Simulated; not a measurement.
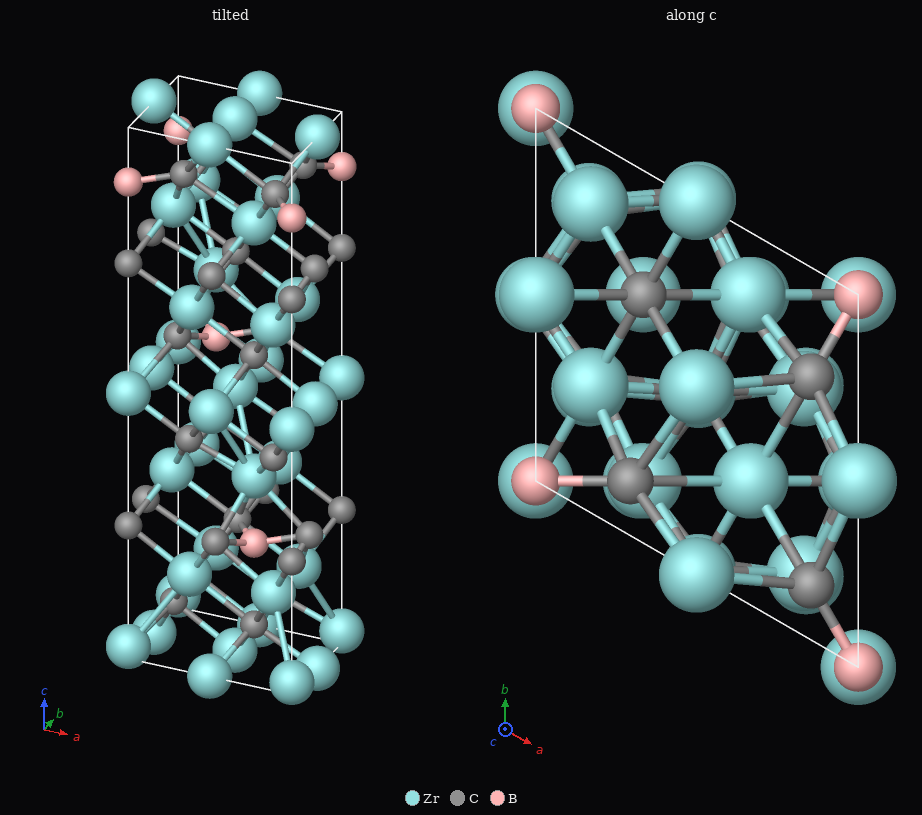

A ball-and-stick rendering, viewed slightly off an axis and along the c axis. Thin lines show the conventional unit cell, with boundary atoms drawn in all their periodic places. Cell: a = 6.659 Å, b = 6.659 Å, c = 16.311 Å, α = 90.00°, β = 90.00°, γ = 120.00°.

Caption:

- Chemical formula Zr8BC8.
- It is rhombohedral (trigonal R), space group R3m (No. 160).
- Atoms per cell: 51 (24 Zr, 3 B, 24 C).

Starting structure: a structure listed in the Materials Project, repeated into a supercell with a point defect put in. Later steps of the study changed the cell or its atoms. It went into a calculation with the program.

Time and hardware: the PBE path search behind this (17 atoms in its input) took 6.7 min of wall time on 4 threads of Arm Neoverse V2, with a peak memory of 2.2 GiB. The host was shared, and the program was a development build.
